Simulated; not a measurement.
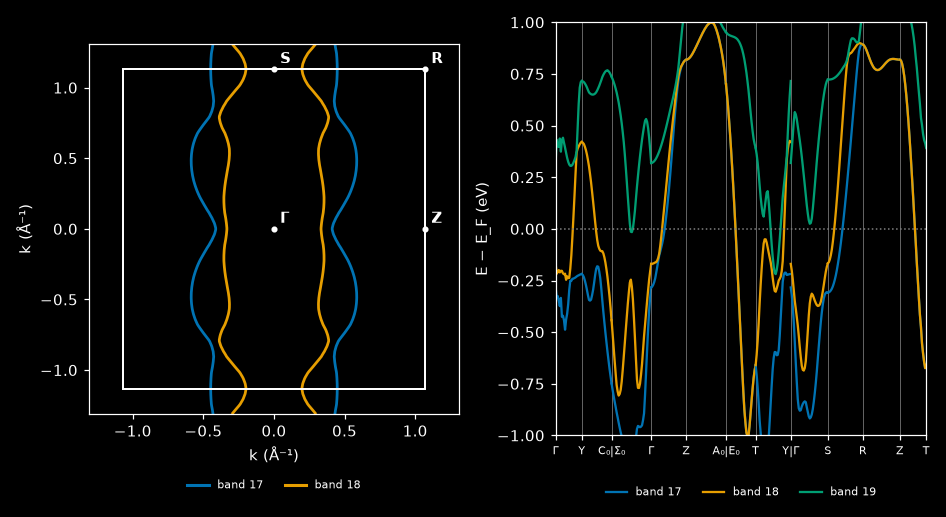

CrB (space group Cmcm, No. 63): cut through the Fermi surface in the plane through Γ, Z and S, and the bands that cross the Fermi level.

These are results of DFT PBE, scalar-relativistic, plane waves, PAW; levels and slopes on a dense k mesh at the converged density, not measurements. Started with collinear moments, which vanished: the result is non-magnetic and both spins have the same bands. Mesh 20×20×18, interpolated with the band slopes. Cell and positions as given, without relaxation (residual pressure −7 GPa).

For each band, read its level at the labelled points (eV from the Fermi level).

```tsv
band	Γ	Y	T	Z	S	R
band 17	−0.28	−0.22	−0.66	+0.82	−0.31	+0.89
band 18	−0.17	+0.42	−0.66	+0.82	−0.17	+0.89
band 19	+0.32	+0.72	+0.39	above	+0.72	above
```

Negative values are filled states; "above" and "below" lie outside the plotted window.

The mesh is coarse (steps of 0.12 Å⁻¹).

Cost: the run behind this (4 atoms in its input) needed 2.5 min (wall time) on one thread of Arm Neoverse V1, with a peak memory of 0.95 GiB. The host was shared, so the time is rough. The program was a development build.
